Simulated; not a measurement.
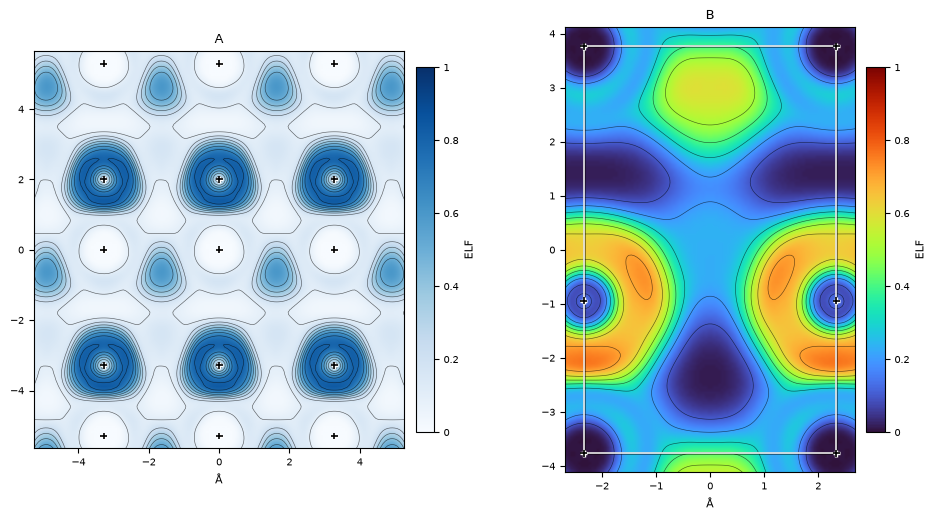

The electron localisation function of 2 systems, each on a plane through atoms (crosses mark nuclei in the plane).

The calculation used DFT PBE, scalar-relativistic, plane waves, PAW.

System 1: ZnO, the (010) plane of the calculation cell. Space group P6₃mc; PAW files of the earlier set (soft_1).

System 2: InAs, the (100) plane of the conventional cell. Space group P6₃mc; a point of a scan over the structure, not its minimum; a cell that goes back to a database of computed crystals (as listed there, or changed since), not necessarily the ambient phase; computed pressure about −6 GPa in this cell; PAW files of the earlier set (soft_1).

> Match each panel to its system.

Panel A is system 1, ZnO: the plane holds Zn and O. Zn–O (2.01 Å): the ELF peaks at about 0.85 in the valence shell of O, 0.6 Å from its nucleus, and is about 0.25 at the midpoint: no localised pair shows between them. Panel B is system 2, InAs: the plane holds In and As. In–As (2.82 Å): the ELF peaks at about 0.75 between the atoms.

Timing: of two timed runs behind this (PBE single point; inputs of 4 to 8 atoms), the shorter took 19 s of wall time and the longer 45 s, on 2 threads of Arm Neoverse N1. The hosts were shared, and the program was a development build.
